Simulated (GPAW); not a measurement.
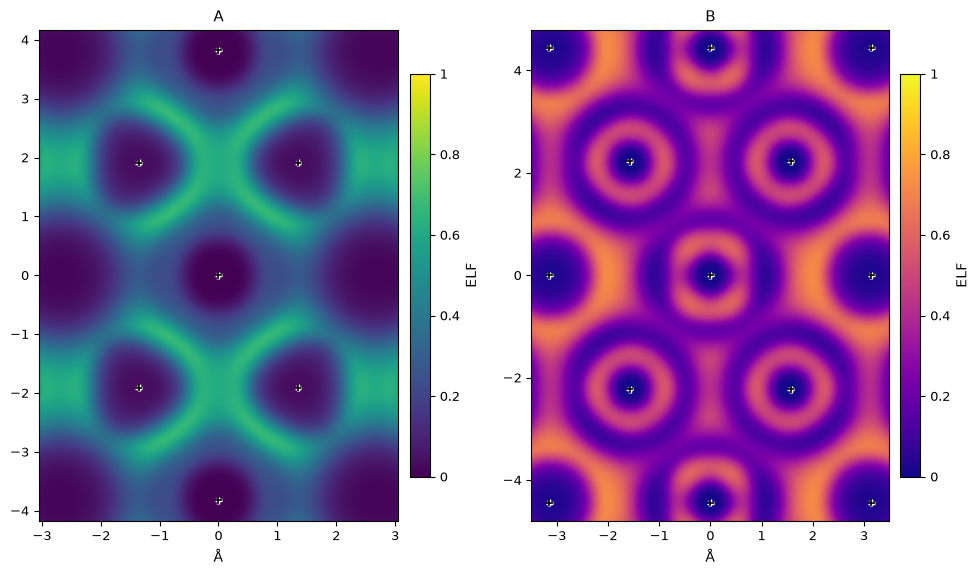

The ELF of 2 systems, each on a plane through atoms (crosses mark nuclei in the plane).

All numbers below come from Kohn-Sham DFT of a periodic cell, PBEsol, PAW data sets made by gpaw-setup for the functional in GPAW 26.7.0.

System 1: Si2Ni, the (110) plane of the conventional cell. Space group Fm-3m; spin-polarised.

```cif
data_structure
_symmetry_space_group_name_H-M 'P 1'
_symmetry_Int_Tables_number 1
_cell_length_a 5.4060
_cell_length_b 5.4060
_cell_length_c 5.4060
_cell_angle_alpha 90.000
_cell_angle_beta 90.000
_cell_angle_gamma 90.000
_cell_volume 157.99
loop_
_atom_site_label
_atom_site_type_symbol
_atom_site_fract_x
_atom_site_fract_y
_atom_site_fract_z
_atom_site_occupancy
Ni1 Ni 0.00000 0.00000 0.00000 1
Ni2 Ni 0.50000 0.50000 0.00000 1
Ni3 Ni 0.50000 0.00000 0.50000 1
Ni4 Ni 0.00000 0.50000 0.50000 1
Si1 Si 0.75000 0.25000 0.25000 1
Si2 Si 0.25000 0.75000 0.25000 1
Si3 Si 0.25000 0.25000 0.75000 1
Si4 Si 0.75000 0.75000 0.75000 1
Si5 Si 0.25000 0.25000 0.25000 1
Si6 Si 0.75000 0.75000 0.25000 1
Si7 Si 0.75000 0.25000 0.75000 1
Si8 Si 0.25000 0.75000 0.75000 1
```

System 2: Ti3Si, the (101) plane of the conventional cell. Space group Fm-3m; a cell that goes back to a database of computed crystals (as listed there, or changed since), not necessarily the ambient phase; computed pressure about −5 GPa in this cell.

```cif
data_structure
_symmetry_space_group_name_H-M 'P 1'
_symmetry_Int_Tables_number 1
_cell_length_a 6.2887
_cell_length_b 6.2887
_cell_length_c 6.2887
_cell_angle_alpha 90.000
_cell_angle_beta 90.000
_cell_angle_gamma 90.000
_cell_volume 248.71
loop_
_atom_site_label
_atom_site_type_symbol
_atom_site_fract_x
_atom_site_fract_y
_atom_site_fract_z
_atom_site_occupancy
Ti1 Ti 0.00000 0.00000 0.00000 1
Ti2 Ti 0.50000 0.50000 0.00000 1
Ti3 Ti 0.50000 0.00000 0.50000 1
Ti4 Ti 0.00000 0.50000 0.50000 1
Ti5 Ti 0.25000 0.25000 0.25000 1
Ti6 Ti 0.75000 0.75000 0.25000 1
Ti7 Ti 0.75000 0.25000 0.75000 1
Ti8 Ti 0.25000 0.75000 0.75000 1
Ti9 Ti 0.75000 0.25000 0.25000 1
Ti10 Ti 0.25000 0.75000 0.25000 1
Ti11 Ti 0.25000 0.25000 0.75000 1
Ti12 Ti 0.75000 0.75000 0.75000 1
Si1 Si 0.50000 0.00000 0.00000 1
Si2 Si 0.00000 0.50000 0.00000 1
Si3 Si 0.00000 0.00000 0.50000 1
Si4 Si 0.50000 0.50000 0.50000 1
```

### Match each panel to its system.

Panel A is system 1, Si2Ni: the plane holds Ni and Si. Si–Ni (2.34 Å): the ELF peaks at about 0.65 between the atoms. Panel B is system 2, Ti3Si: the plane holds Ti and Si. Ti–Ti (2.72 Å): the ELF is about 0.20 at the midpoint (no localised pair shows between them).

Of two timed runs behind this (inputs of 3 to 4 atoms), the shorter took 40 s of wall time and the longer 48 s, on one thread of AMD EPYC 7B13 (Zen 3) or Arm Neoverse V2. Of these: PBEsol single point, 40 s. The hosts were shared with other jobs, which can slow a run.
